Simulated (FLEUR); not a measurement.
# NbRu (C2/m) in FLEUR: further runs, part 2 of 2

FLEUR MaX-R8.1 (later development tree).

## (3) Equation of state, SCAN, 15.19 Å³/atom (volume scaled by 0.94)

Changes to inp.xml since step 2:

```diff
@@ -6,3 +6,3 @@
    <calculationSetup>
-      <cutoffs Kmax="4.19" Gmax="13.0" GmaxXC="13.0" numbands="0"/>
+      <cutoffs Kmax="4.32" Gmax="13.4" GmaxXC="13.4" numbands="0"/>
       <scfLoop itmax="80" minDistance="0.0001" maxIterBroyd="30" imix="Anderson" alpha="0.05" precondParam="0.0" spinf="2.0" sdNocoIR="T"/>
@@ -27,3 +27,3 @@
       <xi:include xmlns:xi="http://www.w3.org/2001/XInclude" href="sym.xml"> </xi:include>
-      <bulkLattice scale="1.0">
+      <bulkLattice scale="0.9795861087">
          <bravaisMatrix>
@@ -37,3 +37,3 @@
       <species name="Ruthenium (Ru)" element="Ru" atomicNumber="44">
-         <mtSphere radius="2.34" gridPoints="773" logIncrement="0.016"/>
+         <mtSphere radius="2.27" gridPoints="773" logIncrement="0.016"/>
          <atomicCutoffs lmax="9" lnonsphr="9"/>
@@ -54,3 +54,3 @@
       <species name="Niobium (Nb)" element="Nb" atomicNumber="41">
-         <mtSphere radius="2.34" gridPoints="773" logIncrement="0.016"/>
+         <mtSphere radius="2.27" gridPoints="773" logIncrement="0.016"/>
          <atomicCutoffs lmax="9" lnonsphr="9"/>
```

Potentials or basis: all-electron, FLAPW.

Run with:

```console
> inpgen -f crystal.txt -profile fastHighL
> # inp.xml edited to the form shown
> fleur_MPI
```

Run time: 2.2 min. Hardware: 1 thread of Intel Xeon 6975P-C (Granite Rapids), shared host; peak memory 0.11 GiB.

Results (log left out):

- Free energy: -227306.5380 eV
- Band gap on the k mesh: none (metal or under the smearing width)
- Valence electrons inside the program's atomic spheres: Ru 13.97; Nb 10.36 (radii Ru 2.27, Nb 2.27 bohr)

Caveat: the meta-GGA is that of a development version, with a GGA for the radial functions and cores and without core tails.

## (4) Equation of state, SCAN, 15.51 Å³/atom (volume scaled by 0.96)

Changes to inp.xml since step 3:

```diff
@@ -27,3 +27,3 @@
       <xi:include xmlns:xi="http://www.w3.org/2001/XInclude" href="sym.xml"> </xi:include>
-      <bulkLattice scale="0.9795861087">
+      <bulkLattice scale="0.9864848297">
          <bravaisMatrix>
```

Run with:

```console
> inpgen -f crystal.txt -profile fastHighL
> # inp.xml edited to the form shown
> fleur_MPI
```

Wall time 2.3 min (1 thread of Intel Xeon 6975P-C (Granite Rapids), shared host); peak memory 0.12 GiB.

Results (log left out):

- Free energy: -227306.5558 eV
- Band gap on the k mesh: none (metal or under the smearing width)
- Valence electrons inside the program's atomic spheres: Ru 13.94; Nb 10.33 (radii Ru 2.27, Nb 2.27 bohr)

Caveat: the meta-GGA is that of a development version, with a GGA for the radial functions and cores and without core tails.

## (5) Equation of state, SCAN, 16.15 Å³/atom

Changes to inp.xml since step 4:

```diff
@@ -27,3 +27,3 @@
       <xi:include xmlns:xi="http://www.w3.org/2001/XInclude" href="sym.xml"> </xi:include>
-      <bulkLattice scale="0.9864848297">
+      <bulkLattice scale="1.0000000000">
          <bravaisMatrix>
```

Run with:

```console
> inpgen -f crystal.txt -profile fastHighL
> # inp.xml edited to the form shown
> fleur_MPI
```

Wall time 2.3 min (1 thread of Intel Xeon 6975P-C (Granite Rapids), shared host); peak memory 0.11 GiB.

Results (log left out):

| Quantity | Value |
| --- | --- |
| Free energy | -227306.5290 eV |
| Band gap on the k mesh | none (metal or under the smearing width) |
| Valence electrons inside the program's atomic spheres | Ru 13.88; Nb 10.27 (radii Ru 2.27, Nb 2.27 bohr) |

Caveat: the meta-GGA is that of a development version, with a GGA for the radial functions and cores and without core tails.

## (6) Equation of state, SCAN, 16.80 Å³/atom (volume scaled by 1.04)

Changes to inp.xml since step 5:

```diff
@@ -27,3 +27,3 @@
       <xi:include xmlns:xi="http://www.w3.org/2001/XInclude" href="sym.xml"> </xi:include>
-      <bulkLattice scale="1.0000000000">
+      <bulkLattice scale="1.0131594038">
          <bravaisMatrix>
```

Potentials or basis: all-electron, FLAPW.

Run with:

```console
> inpgen -f crystal.txt -profile fastHighL
> # inp.xml edited to the form shown
> fleur_MPI
```

Run time: 2.7 min. Hardware: 1 thread of Intel Xeon 6975P-C (Granite Rapids), shared host; peak memory 0.12 GiB.

Results (log left out):

| Property | Result |
| --- | --- |
| Free energy | -227306.4326 eV |
| Band gap on the k mesh | none (metal or under the smearing width) |
| Valence electrons inside the program's atomic spheres | Ru 13.83; Nb 10.22 (radii Ru 2.27, Nb 2.27 bohr) |

Caveat: the meta-GGA is that of a development version, with a GGA for the radial functions and cores and without core tails.

## (7) Equation of state, SCAN, 17.12 Å³/atom (volume scaled by 1.06)

Changes to inp.xml since step 6:

```diff
@@ -27,3 +27,3 @@
       <xi:include xmlns:xi="http://www.w3.org/2001/XInclude" href="sym.xml"> </xi:include>
-      <bulkLattice scale="1.0131594038">
+      <bulkLattice scale="1.0196128224">
          <bravaisMatrix>
```

Run with:

```console
> inpgen -f crystal.txt -profile fastHighL
> # inp.xml edited to the form shown
> fleur_MPI
```

Wall time 3.2 min (1 thread of Intel Xeon 6975P-C (Granite Rapids), shared host); peak memory 0.13 GiB.

It converged, with:

- Free energy: -227306.3628 eV
- Band gap on the k mesh: none (metal or under the smearing width)
- Valence electrons inside the program's atomic spheres: Ru 13.81; Nb 10.19 (radii Ru 2.27, Nb 2.27 bohr)

Caveat: the meta-GGA is that of a development version, with a GGA for the radial functions and cores and without core tails.

## (8) Equation of state, SCAN

No new run: the results of the series are fitted here.

What came out:

* Equilibrium volume: 15.61 Å³/atom
* Bulk modulus at fixed shape and positions: 249 GPa

Energy against volume, from the lowest point:
```csv
volume (Å³/atom),energy (meV/atom)
15.186,8.88
15.509,0.00
16.155,13.40
16.801,61.57
17.124,96.50
```

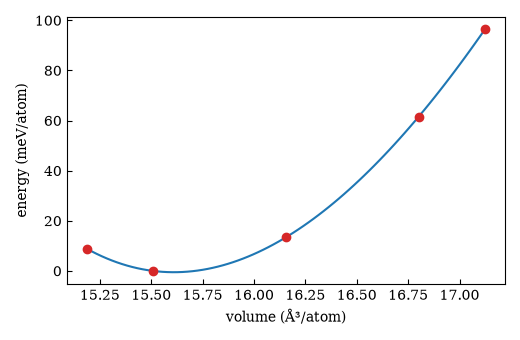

The points and the Birch-Murnaghan fit.

Caveat: the meta-GGA is that of a development version, with a GGA for the radial functions and cores and without core tails; the cell was scaled at fixed shape and fractional positions, which overstates the stiffness of a crystal with free parameters, most of all of layers and chains.
